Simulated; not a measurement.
F: several calculations on one system

**1. A change**

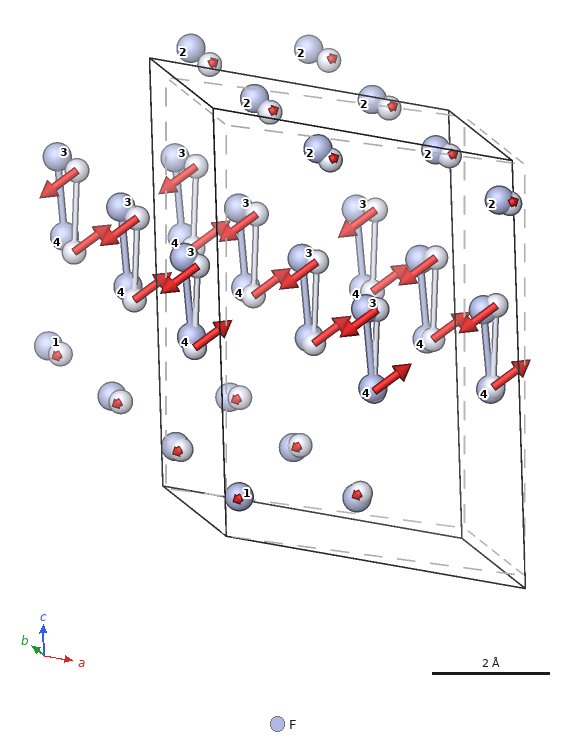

A symmetric starting cell of F, drawn pale, and a changed version of it, drawn solid. The red arrows show how the atoms are displaced (without the part that the change of the cell carries along), magnified 10 times. Besides, the cell is strained by +6.0 % roughly along [1 0 −1], +5.3 % along b, −2.2 % along [2 0 1] (volume +9.2 %). Style: ball-and-stick. Shown: the conventional cell (2 times the calculation's cell), repeated 1 × 3 × 1 with one cell outlined, slightly off an axis. Lengths and directions refer to the drawn axes.

Method: DFT PBE, scalar-relativistic, plane waves, PAW. Set-up: plane-wave cutoff 420 eV; k-point mesh 10 × 10 × 4; occupations gaussian; smearing width 0.02 eV; no spin polarisation.

### Describe the displacements and the computed response.

Atoms are displaced by up to 0.08 Å (root mean square over those that move 0.06 Å) relative to the cell: F4 0.08 Å along [3 0 2]. No relaxation follows. The starting cell wasn't computed here and needn't be at equilibrium, so the pressure needn't be due to the change alone. The pressure is −0.8 GPa (not all of it need come from the change, since the unchanged cell can be under pressure at this level too). The principal stresses (compression positive) are −3.0 GPa along [1 0 3] and 0.4 GPa across it. The largest forces, 0.68 eV/Å, act on F1 and F2; on F2 it points along [1 0 2]. The forces have little in common with the displacements (cosine 0.28). Near-neighbour distances before and after: F–F 1.443 → 1.425 to 1.437 Å. The space group stays C2/m (No. 12).

**2. A change**

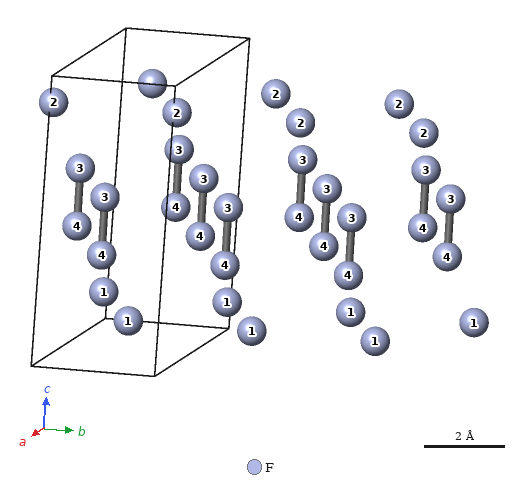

The starting point is a symmetric starting cell of F. Style: ball-and-stick. Shown: the conventional cell (2 times the calculation's cell), repeated 1 × 3 × 1 with one cell outlined, slightly off an axis. Lengths and directions refer to the drawn axes.

The calculation used an electronic-structure code, DFT LDA, scalar-relativistic, plane waves, PAW. Set-up: plane-wave cutoff 420 eV; k-point mesh 10 × 10 × 4; occupations gaussian; smearing width 0.02 eV; no spin polarisation.

Change: The cell is strained by +3.2 % along [1 0 −1], −4.0 % along [3 0 2], −6.4 % along b (volume −7.3 %) and atoms are displaced by up to 0.16 Å (root mean square over those that move 0.15 Å) relative to the cell: F4 0.16 Å along [−1 0 −3]. No relaxation follows. The starting cell wasn't computed here and needn't be at equilibrium, so the pressure needn't be due to the change alone.

What is the effect?

The pressure is −11.9 GPa (not all of it need come from the change, since the unchanged cell can be under pressure at this level too). The principal stresses (compression positive) are −1.7 GPa along b, −3.4 GPa along a, −30.4 GPa along [1 0 3]. The largest forces, 4 eV/Å, act on F3 and F4; on F3 it points along −c. The forces mostly point back along the displacements (cosine −0.75). Some distances before and after: F–F 1.443 → 1.460 to 1.767 Å. The space group stays C2/m (No. 12).

The changed structure in the same view:

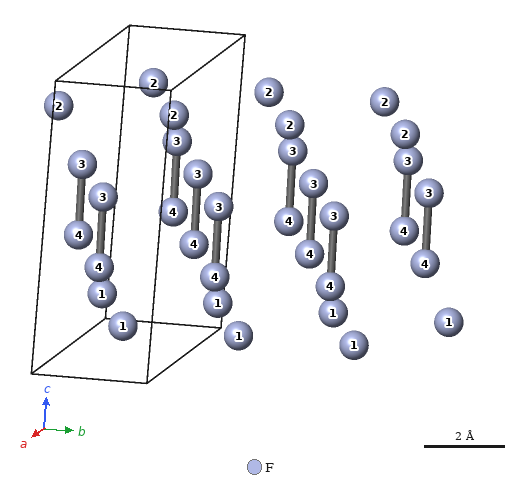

**3. Distortion**

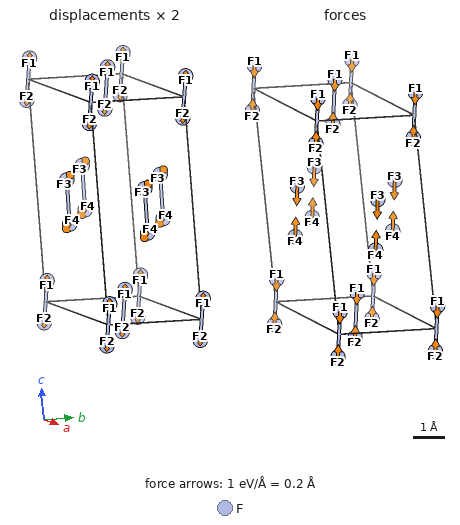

Left: a symmetric starting cell of F, with orange arrows for the displacements applied to it (without the part that the change of the cell carries along). Right: the displaced structure with the computed forces. Besides, the cell is strained by +4.3 % along b, +4.2 % along [2 0 −1], −9.1 % along [1 0 1] (volume −1.3 %). A ball-and-stick model of the conventional cell (2 times the calculation's cell), seen slightly off an axis. Lengths and directions refer to the drawn axes.

Theory: DFT PBE, scalar-relativistic, plane waves, PAW. Set-up: plane-wave cutoff 420 eV; k-point mesh 10 × 10 × 4; occupations gaussian; smearing width 0.02 eV; no spin polarisation.

Describe the distortion and the response.

Answer. Atoms are displaced by up to 0.31 Å (root mean square over those that move 0.23 Å) relative to the cell: F3 0.31 Å along [2 0 1]. No relaxation follows. The starting cell wasn't computed here and needn't be at equilibrium, so the pressure needn't be due to the change alone. The pressure is −7.4 GPa (not all of it need come from the change, since the unchanged cell can be under pressure at this level too). The principal stresses (compression positive) are 0.7 GPa along b, 0.4 GPa along a, −23.2 GPa along [1 0 2]. The largest forces, 3.4 eV/Å, act on F3 and F4; on F3 it points along [−1 0 −2]. The forces point partly back along the displacements (cosine −0.66). Some distances before and after: F–F 1.443 → 1.533 to 1.706 Å. The space group stays C2/m (No. 12).

**4. Distortion**

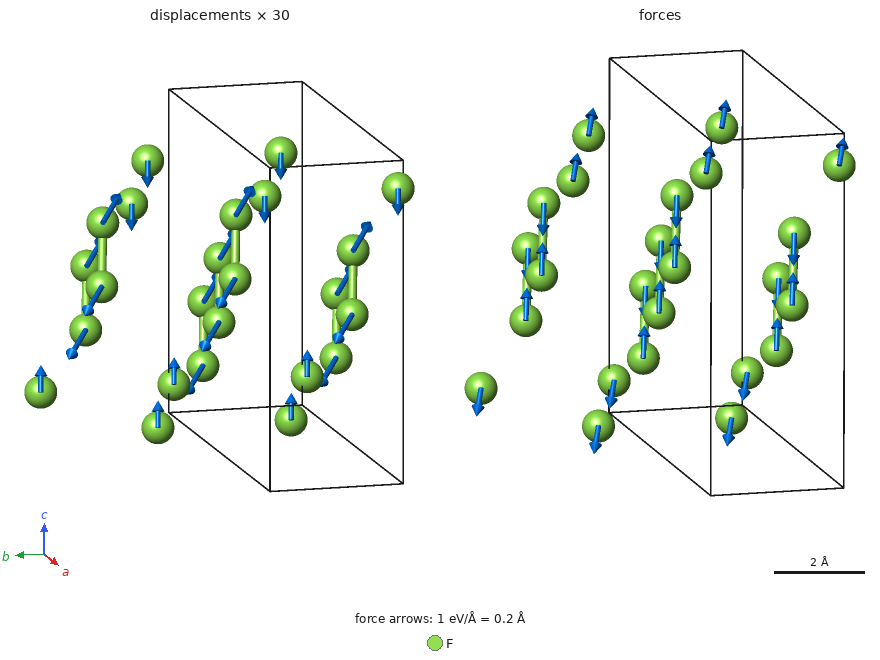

Left: a symmetric starting cell of F, with blue arrows for the displacements applied to it (without the part that the change of the cell carries along). Right: the displaced structure with the computed forces. Besides, the cell is strained by +9.7 % along c, +0.7 % roughly along a, −0.1 % along b (volume +10.4 %). Style: ball-and-stick. Shown: the conventional cell (2 times the calculation's cell), repeated 1 × 2 × 1 with one cell outlined, from a free direction. Lengths and directions refer to the drawn axes.

These are results of an electronic-structure code, DFT PBE, scalar-relativistic, plane waves, PAW, not measurements. Settings: plane-wave cutoff 420 eV; k-point mesh 10 × 10 × 4; occupations gaussian; smearing width 0.02 eV; no spin polarisation.

### Describe the distortion and the response.

Atoms are displaced by up to 0.04 Å (root mean square over those that move 0.03 Å) relative to the cell. No relaxation follows. The starting cell wasn't computed here and needn't be at equilibrium, so the pressure needn't be due to the change alone. Among the bonded contacts that change: F–F 1.443 → 1.604 to 1.641 Å. The space group stays C2/m (No. 12). The pressure is −9.0 GPa (not all of it need come from the change, since the unchanged cell can be under pressure at this level too). The principal stresses (compression positive) are 0.4 GPa along b, −27.4 GPa along [1 0 3], none along the third axis. The largest forces, 3.8 eV/Å, act on 2 F atoms of the calculation's cell. The forces mostly point back along the displacements (cosine −0.75).

Wall time of the runs with 4 atoms in the input: PBE single point (3 runs), 6.9 to 8.1 s each; LDA single point, 8.2 s. They ran on one thread (processor not recorded). This isn't a like-for-like benchmark. The program was a development build.
